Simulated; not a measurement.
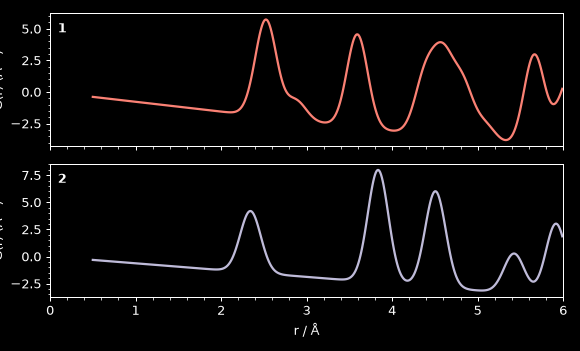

Computed neutron G(r), with each pair weighted by the product of the tabulated coherent neutron scattering lengths (natural isotope mix where the element has one) and a uniform peak width σ = 0.12 Å. There is no Q-range truncation.

Candidate structures:

A. 
```cif
data_structure
_symmetry_space_group_name_H-M 'P 1'
_symmetry_Int_Tables_number 1
_cell_length_a 3.5854
_cell_length_b 3.5854
_cell_length_c 13.0840
_cell_angle_alpha 90.000
_cell_angle_beta 90.000
_cell_angle_gamma 120.000
_cell_volume 145.66
loop_
_atom_site_label
_atom_site_type_symbol
_atom_site_fract_x
_atom_site_fract_y
_atom_site_fract_z
_atom_site_occupancy
Si1 Si 0.00000 0.00000 0.00000 1
Si2 Si 0.33333 0.66667 0.88655 1
Si3 Si 0.00000 0.00000 0.78011 1
Si4 Si 0.66667 0.33333 0.33333 1
Si5 Si 0.00000 0.00000 0.21989 1
Si6 Si 0.66667 0.33333 0.11345 1
Si7 Si 0.33333 0.66667 0.66667 1
Si8 Si 0.66667 0.33333 0.55322 1
Si9 Si 0.33333 0.66667 0.44678 1
```

B. 
```
Si
1.0
     5.43383    0.00000    0.00000
     0.00000    5.43383    0.00000
     0.00000    0.00000    5.43383
Si
8
Direct
  0.25000 0.75000 0.25000
  0.00000 0.00000 0.50000
  0.25000 0.25000 0.75000
  0.00000 0.50000 0.00000
  0.75000 0.75000 0.75000
  0.50000 0.00000 0.00000
  0.75000 0.25000 0.25000
  0.50000 0.50000 0.50000
```

Origins: A, the end point of a relaxation with DFT r2SCAN, scalar-relativistic, plane waves, PAW; the starting structure was generated, so it need not be a known form of this composition; B, the end point of a relaxation with the program, DFT PBEsol, scalar-relativistic, plane waves, PAW.

Match each curve to its structure.

Answer. curve 1 is A (Si, first clear peaks at 2.53 Å (Si–Si) and 3.59 Å (Si–Si)); curve 2 is B (Si, first clear peaks at 2.34 Å (Si–Si) and 3.84 Å (Si–Si)).

Wall-clock times: PBEsol cell relaxation (2 atoms), 2.8 s; r2SCAN cell relaxation (3 atoms), 1.7 min. They ran on one thread (processor not recorded). Each time covers all that its run computed. The program was a development build.
